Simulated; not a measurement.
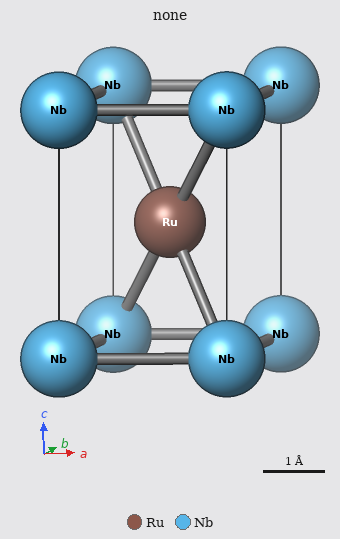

Crystalline NbRu (set up in C2/m), relaxed (cell and atoms) with several dispersion corrections. The picture shows the result with none. A ball-and-stick model of the cell of the calculation, seen slightly off an axis.

Computed with an electronic-structure code: PBEsol, built-in PAW. (plane-wave cutoff 420 eV; k-point mesh 10 × 10 × 6; occupations fermi-dirac; smearing width 0.05 eV; no spin polarisation; cell and atoms relaxed; force threshold 0.01 eV/Å)

```csv
dispersion correction,volume (Å³/atom),a (Å),c (Å)
D3(BJ)-ATM,?,?,?
none,15.425,2.793,4.192
D4,15.274,2.782,4.184
D3(BJ),14.978,2.759,4.168
```

Fill in the missing row.

Answer. With D3(BJ)-ATM the volume falls between D3(BJ) (14.978) and D4 (15.274). The calculation gives 15.079 Å³/atom (a = 2.767 Å, c = 4.174 Å). In order of volume: D3(BJ) < D3(BJ)-ATM < D4 < none; the spread is 3.0 %.

Cost: 4 timed runs behind this (inputs of 2 atoms) needed 43 to 49 s of wall time each, on 2 threads of Intel Xeon at 2.5 GHz (Skylake/Cascade Lake). The hosts were shared with other jobs. The program was a development build.
